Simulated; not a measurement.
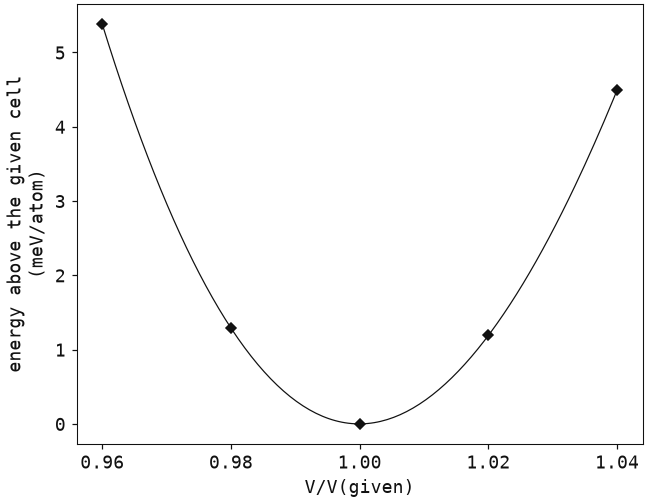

The plot gives the computed energy above the given cell against V/V(given) for GdBr, space group P-3m1 (No. 164).

Cell as given: a = 3.785 Å, b = 3.785 Å, c = 9.720 Å, α = 90.00°, β = 90.00°, γ = 120.00°; 4 atoms.

Calculation: plane-wave density functional theory, PAW datasets, Gaussian smearing 0.05 eV: equation of state, the given zero-pressure cell scaled in volume with shape and atoms relaxed (as far as symmetry leaves them free). Level: BLYP with D3(BJ), collinear spin. Hubbard U_eff: Gd 6 eV. The state reached is ferromagnetic.

- exact exchange fraction: 0
- fraction rule: fixed
- exchange screening: 0 1/Å
- wave cutoff: 420 eV
- k mesh: 8×8×4

V(given) is 30.15 Å³/atom.

Give the values behind the plot as a table.

```
V/V(given)  energy above the given cell (meV/atom)
      0.96                                    5.38
      0.98                                    1.29
      1.00                                    0.00
      1.02                                    1.19
      1.04                                    4.49
```

Note: filled bands differ between k-points; no spin-orbit coupling, which matters for these elements; state of the open shells carried from another run.

Cost: 5 of the runs behind this (inputs of 4 atoms) took 22 to 28 s of wall time each (median 24 s), on 4 threads of Intel Xeon Platinum 8488C (Sapphire Rapids). Launch command: `dft run input.yaml --threads 4 --pin off --max-ram 6144MiB --backend cpu --events-out ev --progress --plain --runs-dir out`. The hosts were shared with other jobs. The program was a development build.
